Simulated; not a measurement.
**Run report: Fe$_{9}$Co$_{7}$, band-structure calculation (part 2 of 2)**

Continued. System: Fe$_{9}$Co$_{7}$ (Pm-3m, 16 atoms in the cell). Method: DFT r2SCAN, scalar-relativistic, plane waves, PAW, spin-polarised; cutoff 500 eV, 6×6×6 k-mesh, Gaussian smearing of 0.1 eV, collinear spins. The structure derives from a Materials Project entry.

**What the program printed, continued**
```
  k-point 2 ↑: bands = ["-82.0026", "-81.9903", "-81.9900", "-81.9898", "-81.9756", "-81.9755", "-81.9752", "-74.6131", "-74.6106", "-74.6081", "-74.6081", "-74.6056", "-74.6056", "-74.6031", "-74.6008", "-73.4495", "-43.8193", "-43.8193", "-43.8175", "-43.8175", "-43.8147", "-43.8147", "-43.8120", "-43.8095", "-43.8061", "-43.7818", "-43.7807", "-43.7767", "-43.7767", "-43.7748", "-43.7740", "-43.7723", "-43.7723", "-43.7712", "-43.7712", "-43.7672", "-43.7672", "-39.3487", "-39.3422", "-39.3407",
      "-39.3338", "-39.3338", "-39.3288", "-39.3288", "-39.3214", "-39.3151", "-39.3078", "-39.3078", "-39.2931", "-39.2931", "-39.2917", "-39.2848", "-39.2822", "-39.2528", "-39.2358", "-39.2254", "-39.2254", "-39.2089", "-39.2089", "-39.1987", "-39.1899", "-38.1453", "-38.1450", "-38.1450", "9.6547", "11.2083", "12.4464", "12.4773", "12.5944", "12.6029", "12.6326", "12.6500", "12.6500", "12.8355", "12.8398", "12.8398", "12.8640", "12.8942", "13.0539", "13.2218",
      "13.3372", "13.6935", "13.6935", "13.7338", "13.7338", "13.7720", "13.9877", "13.9877", "13.9933", "14.0448", "14.0566", "14.0566", "14.2024", "14.3145", "14.5246", "14.5246", "14.6449", "14.7038", "14.7437", "14.7437", "14.7935", "14.7935", "14.8357", "14.8357", "14.9063", "14.9337", "15.0869", "15.0869", "15.1599", "15.2867", "15.2880", "15.3497", "15.3695", "15.5335", "15.6658", "15.6658", "15.6995", "15.7455", "15.8162", "15.8622",
      "15.8622", "15.8638", "15.8976", "15.8980", "15.9118", "15.9118", "15.9142", "15.9539", "15.9901", "16.0068", "16.0068", "16.0229", "16.2613", "16.3223", "16.4082", "16.4327", "16.5646", "16.5646", "16.5747", "16.7149", "16.7149", "16.8951", "17.0274", "17.1440", "17.1440", "17.2377", "17.4657", "17.4856", "17.5447", "17.5447", "17.9684", "18.0247", "18.0530", "18.0530", "20.2303", "20.2303", "20.3302", "23.0415", "23.0415", "24.6706",
      "24.7296", "24.9449", "25.3373", "25.5132", "26.3464", "26.4910", "26.6239", "26.6239", "28.8997", "28.8997", "29.9777", "29.9777"]
  k-point 19 ↓: bands = ["-78.7871", "-78.7657", "-78.7657", "-78.7657", "-78.7628", "-78.7628", "-78.7628", "-69.9541", "-69.9532", "-69.9531", "-69.9531", "-69.9531", "-69.9529", "-69.9529", "-69.9529", "-69.3529", "-40.6559", "-40.6559", "-40.6559", "-40.6396", "-40.6396", "-40.6396", "-40.6395", "-40.6395", "-40.6395", "-40.6354", "-40.6354", "-40.6354", "-40.6352", "-40.6352", "-40.6352", "-40.6341", "-40.6341", "-40.6339", "-40.6202", "-40.6202", "-40.6201", "-34.6977", "-34.6977", "-34.6977",
      "-34.6783", "-34.6783", "-34.6783", "-34.6775", "-34.6775", "-34.6775", "-34.6764", "-34.6764", "-34.6763", "-34.6763", "-34.6763", "-34.6750", "-34.6750", "-34.6750", "-34.6750", "-34.6750", "-34.6658", "-34.6646", "-34.6627", "-34.6627", "-34.6627", "-34.0786", "-34.0786", "-34.0786", "12.1245", "12.1324", "12.1324", "12.1324", "12.1596", "12.1596", "12.1596", "12.3901", "15.9803", "15.9803", "15.9815", "15.9815", "15.9815", "15.9923", "15.9923", "15.9923",
      "16.0294", "16.0294", "16.0294", "16.0690", "16.0690", "16.0690", "16.0954", "16.0954", "16.3128", "16.3341", "16.3341", "16.3341", "16.3733", "16.3924", "16.3924", "16.3924", "16.5377", "16.5377", "16.5385", "16.5385", "16.5385", "16.5657", "16.5657", "16.5657", "16.5695", "16.5695", "16.5695", "16.6844", "16.6844", "17.1222", "17.1222", "17.1222", "19.8084", "19.8084", "19.8129", "19.8129", "19.8129", "19.8373", "19.8373", "19.8373",
      "19.8480", "19.8480", "19.8480", "19.8748", "19.8748", "19.9107", "19.9107", "19.9107", "19.9731", "20.0058", "20.0372", "20.0372", "20.0372", "20.0777", "20.0777", "20.0777", "20.0798", "20.0798", "20.0809", "20.0809", "20.0809", "20.0811", "20.0811", "20.0811", "20.0876", "20.0876", "20.0876", "20.6503", "20.6503", "20.6503", "20.8936", "20.8936", "26.0045", "26.0045", "26.0045", "26.0050", "26.0050", "26.0151", "26.0151", "26.0151",
      "26.1662", "26.1662", "26.1662", "26.2038", "26.2038", "26.2038", "26.2857", "26.2857", "28.3081", "28.3603", "28.3603", "28.3603"]
--- Löwdin populations: 16 sites ---
  site symbol       q [e]    m [muB]
     0     Fe     15.6841     3.0543
     1     Fe     15.6841     3.0543
     2     Fe     15.6841     3.0543
     3     Fe     15.6841     3.0543
     4     Fe     15.6841     3.0543
     5     Fe     15.6841     3.0543
     6     Fe     15.6841     3.0543
     7     Fe     15.6841     3.0543
     8     Fe     15.8455     2.6984
     9     Co     16.7693     1.9034
    10     Co     16.7577     1.9138
    11     Co     16.7693     1.9034
    12     Co     16.7693     1.9034
    13     Co     16.7577     1.9138
    14     Co     16.7698     1.9062
    15     Co     16.7577     1.9138
  spilling = 0.016466 (of n_electrons = 263.000000)
```

**File populations.tsv**
```
# site	symbol	l	j	q_up	q_dn
# orbitals = lowdin
# n_electrons = 263.000000
# spilling = 0.016466
0	Fe	0_3S	-	0.993292	0.993872
0	Fe	0_4S	-	0.481792	0.510374
0	Fe	1_3P	-	2.998692	2.998594
0	Fe	2_3D	-	4.895465	1.812063
1	Fe	0_3S	-	0.993292	0.993872
1	Fe	0_4S	-	0.481792	0.510374
1	Fe	1_3P	-	2.998692	2.998594
1	Fe	2_3D	-	4.895465	1.812063
2	Fe	0_3S	-	0.993292	0.993872
2	Fe	0_4S	-	0.481792	0.510374
2	Fe	1_3P	-	2.998692	2.998594
2	Fe	2_3D	-	4.895465	1.812063
3	Fe	0_3S	-	0.993292	0.993872
3	Fe	0_4S	-	0.481792	0.510374
3	Fe	1_3P	-	2.998692	2.998594
3	Fe	2_3D	-	4.895465	1.812063
4	Fe	0_3S	-	0.993292	0.993872
4	Fe	0_4S	-	0.481792	0.510374
4	Fe	1_3P	-	2.998692	2.998594
4	Fe	2_3D	-	4.895465	1.812063
5	Fe	0_3S	-	0.993292	0.993872
5	Fe	0_4S	-	0.481792	0.510374
5	Fe	1_3P	-	2.998692	2.998594
5	Fe	2_3D	-	4.895465	1.812063
6	Fe	0_3S	-	0.993292	0.993872
6	Fe	0_4S	-	0.481792	0.510374
6	Fe	1_3P	-	2.998692	2.998594
6	Fe	2_3D	-	4.895465	1.812063
7	Fe	0_3S	-	0.993292	0.993872
7	Fe	0_4S	-	0.481792	0.510374
7	Fe	1_3P	-	2.998692	2.998594
7	Fe	2_3D	-	4.895465	1.812063
8	Fe	0_3S	-	0.993096	0.993203
8	Fe	0_4S	-	0.463252	0.504414
8	Fe	1_3P	-	2.998613	2.997722
8	Fe	2_3D	-	4.816988	2.078256
9	Co	0_3S	-	0.993559	0.993597
9	Co	0_4S	-	0.472578	0.521273
9	Co	1_3P	-	2.998894	2.998183
9	Co	2_3D	-	4.871299	2.919921
10	Co	0_3S	-	0.993575	0.993587
10	Co	0_4S	-	0.469299	0.521726
10	Co	1_3P	-	2.998903	2.998239
10	Co	2_3D	-	4.873970	2.908378
11	Co	0_3S	-	0.993559	0.993597
11	Co	0_4S	-	0.472578	0.521273
11	Co	1_3P	-	2.998894	2.998183
11	Co	2_3D	-	4.871299	2.919921
12	Co	0_3S	-	0.993559	0.993597
12	Co	0_4S	-	0.472578	0.521273
12	Co	1_3P	-	2.998894	2.998183
12	Co	2_3D	-	4.871299	2.919921
13	Co	0_3S	-	0.993575	0.993587
13	Co	0_4S	-	0.469299	0.521726
13	Co	1_3P	-	2.998903	2.998239
13	Co	2_3D	-	4.873970	2.908378
14	Co	0_3S	-	0.993486	0.993605
14	Co	0_4S	-	0.473512	0.524464
14	Co	1_3P	-	2.998873	2.998260
14	Co	2_3D	-	4.872156	2.915467
15	Co	0_3S	-	0.993575	0.993587
15	Co	0_4S	-	0.469299	0.521726
15	Co	1_3P	-	2.998903	2.998239
15	Co	2_3D	-	4.873970	2.908378
```

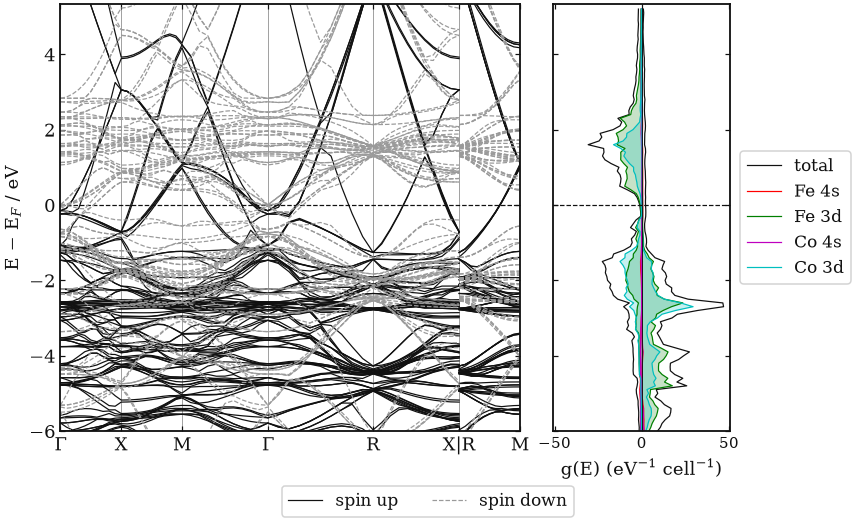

Band structure along Γ–X–M–Γ–R–X|R–M and density of states (projected on Löwdin-orthogonalised atomic shells), with energies from the Fermi level. Bands cross the Fermi level: a metal at this level of theory.

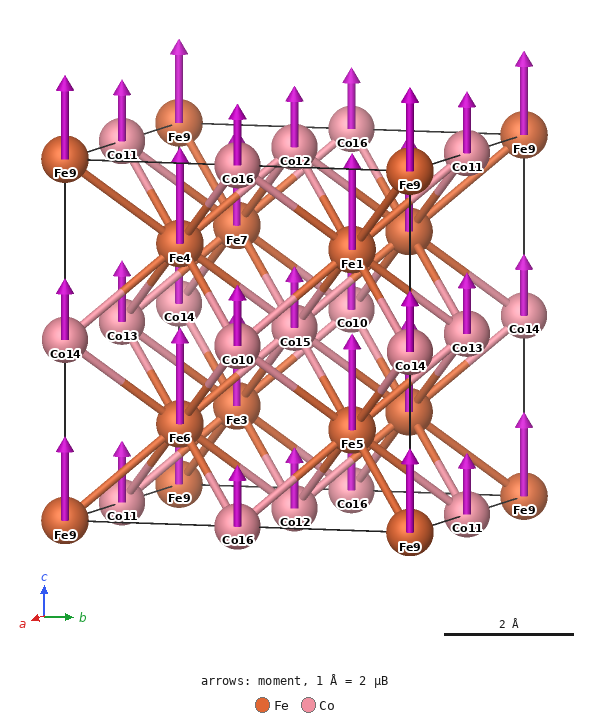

Magnetic moments of the sites as pink arrows (ball-and-stick view of the cell of the calculation, seen slightly off an axis; atoms are numbered from 1 in the order of the input); small moments hardly show. The run is collinear, so the axis drawn is arbitrary. Site moments: Fe1, Fe2, Fe3, Fe4, Fe5, Fe6 and 2 more (3.04 μB); Fe9 (2.65 μB); Co11, Co14, Co15, Co16 (1.94 μB); Co10, Co12, Co13 (1.93 μB). They are counted near the atoms and needn't add up to the moment of the cell.

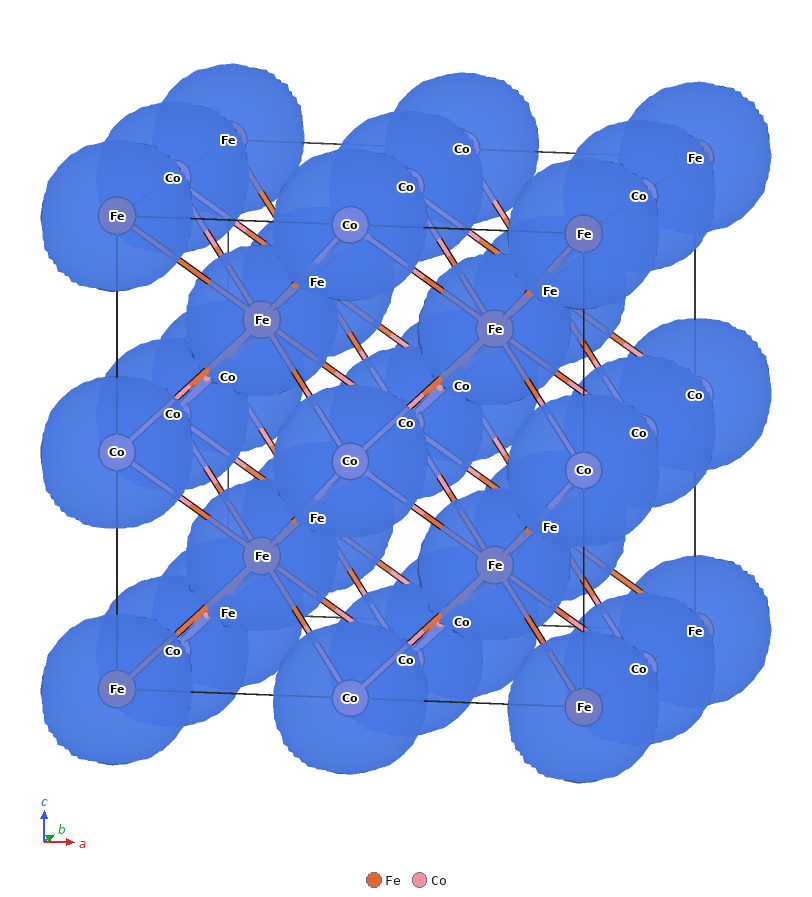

Isosurface of the valence pseudo-density at 0.6 e/Å³ (blue), seen slightly off an axis. Sticks mark near contacts. The outline is the cell set on symmetry axes. At this value the density breaks into separate islands; it holds about 85 % of the electrons treated as valence (semicore included). It is pinched off along the Fe–Co (2.45 Å) and Fe–Fe (2.46 Å) contacts. On the grid the lowest density along these lines, outside the cores, is 0.35 e/Å³ (Fe–Co, 2.45 Å) and 0.35 e/Å³ (Fe–Fe, 2.46 Å). In a PAW calculation such maps are meaningful between the atoms, not at the nuclei.

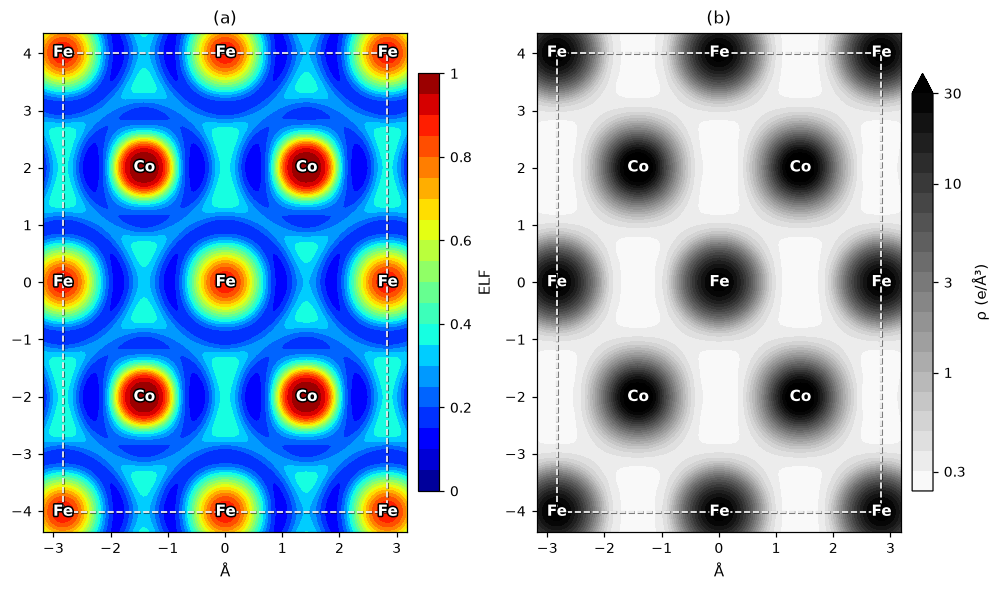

(a) ELF; (b) valence pseudo-density on the (011) plane of the conventional cell. Fe–Co (2.46 Å): ρ at the midpoint is about 0.35 e/Å³; the ELF is about 0.25 at the midpoint (no localised pair between them). Away from the nuclei the density in this plane falls to 0.24 e/Å³ at its lowest. The strong features right at Fe and Co lie inside the PAW spheres (semicore, d or f shells) and say nothing about bonding.

This output came from the following input.

**The input**
```yaml
crystal:
  lattice:
    - [5.6743833188, 0.0, 0.0]
    - [0.0, 5.6743833188, 0.0]
    - [0.0, 0.0, 5.6743833188]
  atoms:
    - { symbol: Fe, position: [0.7496068022, 0.7496068022, 0.7496068022], spin: 3.34 }
    - { symbol: Fe, position: [0.2503931978, 0.7496068022, 0.7496068022], spin: 3.34 }
    - { symbol: Fe, position: [0.2503931978, 0.2503931978, 0.2503931978], spin: 3.34 }
    - { symbol: Fe, position: [0.7496068022, 0.2503931978, 0.7496068022], spin: 3.34 }
    - { symbol: Fe, position: [0.7496068022, 0.7496068022, 0.2503931978], spin: 3.34 }
    - { symbol: Fe, position: [0.7496068022, 0.2503931978, 0.2503931978], spin: 3.34 }
    - { symbol: Fe, position: [0.2503931978, 0.2503931978, 0.7496068022], spin: 3.34 }
    - { symbol: Fe, position: [0.2503931978, 0.7496068022, 0.2503931978], spin: 3.34 }
    - { symbol: Fe, position: [0.0, 0.0, 0.0], spin: 2.91 }
    - { symbol: Co, position: [0.0, 0.5, 0.5], spin: 2.12 }
    - { symbol: Co, position: [0.5, 0.0, 0.0], spin: 2.13 }
    - { symbol: Co, position: [0.5, 0.5, 0.0], spin: 2.12 }
    - { symbol: Co, position: [0.5, 0.0, 0.5], spin: 2.12 }
    - { symbol: Co, position: [0.0, 0.0, 0.5], spin: 2.13 }
    - { symbol: Co, position: [0.5, 0.5, 0.5], spin: 2.13 }
    - { symbol: Co, position: [0.0, 0.5, 0.0], spin: 2.13 }
basis:
  ecutwfc: 500
kpoints:
  mp_grid: { grid: [6, 6, 6] }
  band_path:
    path:
      - [[0.0, 0.0, 0.0], [0.0, 0.5, 0.0], [0.5, 0.5, 0.0], [0.0, 0.0, 0.0], [0.5, 0.5, 0.5], [0.0, 0.5, 0.0]]
      - [[0.5, 0.5, 0.5], [0.5, 0.5, 0.0]]
    npoints: 10
hamiltonian:
  xc: r2scan
scf:
  occupations: { method: gaussian, width: 0.1 }
  n_extra_bands: 40
output:
  forces: true
  stress: true
  eigenvalues: true
  populations: true
  dos: { projected: true, de: 0.02, nscf_kmesh: { grid: [9, 9, 9] } }
  bader: false
  write_density: true
  write_potential: true
  elf: true
  volumetric_format: npy
magnetization:
  spin_polarized: true
checkpoint:
  read: start.run
  write: ck
  compress: false
  write_wavefunctions: false
  write_every: 100000
```

Launched with:
```bash
dft run input.yaml --threads 4 --pin off --max-ram 10240MiB --backend cpu --events-out ev --progress --plain --runs-dir out
```

**Results in brief**

| quantity | value |
| --- | --- |
| outcome | converged |
| space group (tolerance 0.01 Å) | Pm-3m (221) |
| electrons treated | 263 |
| free energy | −76297.2182 eV |
| Fermi energy | 18.517 eV |
| gap on the k-point mesh | none (metallic) |
| net moment of the cell | 38.46 μB |
| integrated absolute moment | 42.97 μB |
| pressure | 0.00 GPa |
| largest force (length of the vector) | under 0.001 eV/Å |
| hardware | 4 threads of Intel Xeon @ 2.50GHz (Skylake/Cascade Lake), 189 GiB of memory available, shared host |
| wall time | 3.8 min (CPU time 14 min) |
| peak memory | 2.9 GiB |

**Notes**

The electronic state found may not be the lowest one. Notes on the run: the state was not tested for a lower one.
